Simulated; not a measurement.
GaSb

```cif
data_structure
_symmetry_space_group_name_H-M 'P 1'
_symmetry_Int_Tables_number 1
_cell_length_a 3.0483
_cell_length_b 5.2408
_cell_length_c 5.6685
_cell_angle_alpha 90.000
_cell_angle_beta 90.000
_cell_angle_gamma 90.000
_cell_volume 90.56
loop_
_atom_site_label
_atom_site_type_symbol
_atom_site_fract_x
_atom_site_fract_y
_atom_site_fract_z
_atom_site_occupancy
Sb1 Sb 0.00000 0.00000 0.50000 1
Sb2 Sb 0.50000 0.50000 0.00000 1
Ga1 Ga 0.00000 0.00000 0.00000 1
Ga2 Ga 0.50000 0.50000 0.50000 1
```

Space group Immm; a cell that goes back to a database of computed crystals (as listed there, or changed since), not necessarily the ambient phase.

Theory: Kohn-Sham DFT of a periodic cell, PBEsol, built-in PAW.

What can the converged valence pseudo-density and electron localisation function tell about the bonding?

Ga–Sb (2.83 Å): ρ is about 0.3 e/Å³ halfway; the ELF peaks at about 0.60 between the atoms.
Sb–Sb (3.05 Å): the density is about 0.26 e/Å³ at the midpoint; the ELF is about 0.45 at the midpoint.

Metal or insulator at this level of theory?

It is gapless in this calculation (a metal or semimetal).

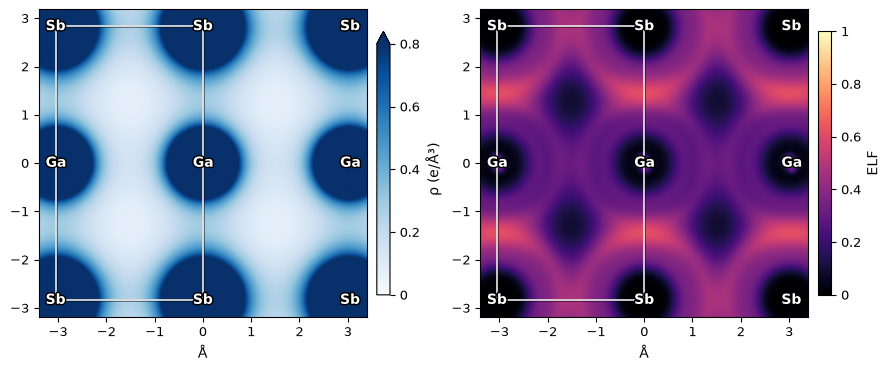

Computed valence pseudo-density and electron localisation function on the (010) plane of the conventional cell, in this order. 

In a PAW calculation such maps are meaningful between the atoms, not at the nuclei.

Timing: the PBEsol single point behind this (2 atoms in its input) needed 1.8 s of wall time on 2 threads of AMD EPYC 9R45 (Zen 5), with a peak memory of 0.47 GiB. Launch command: `dft run input.yaml --threads 2 --pin off --max-ram 5632MiB --backend cpu --events-out ev --progress --plain --runs-dir out`. The host was shared, so the time is rough. The program was a development build.
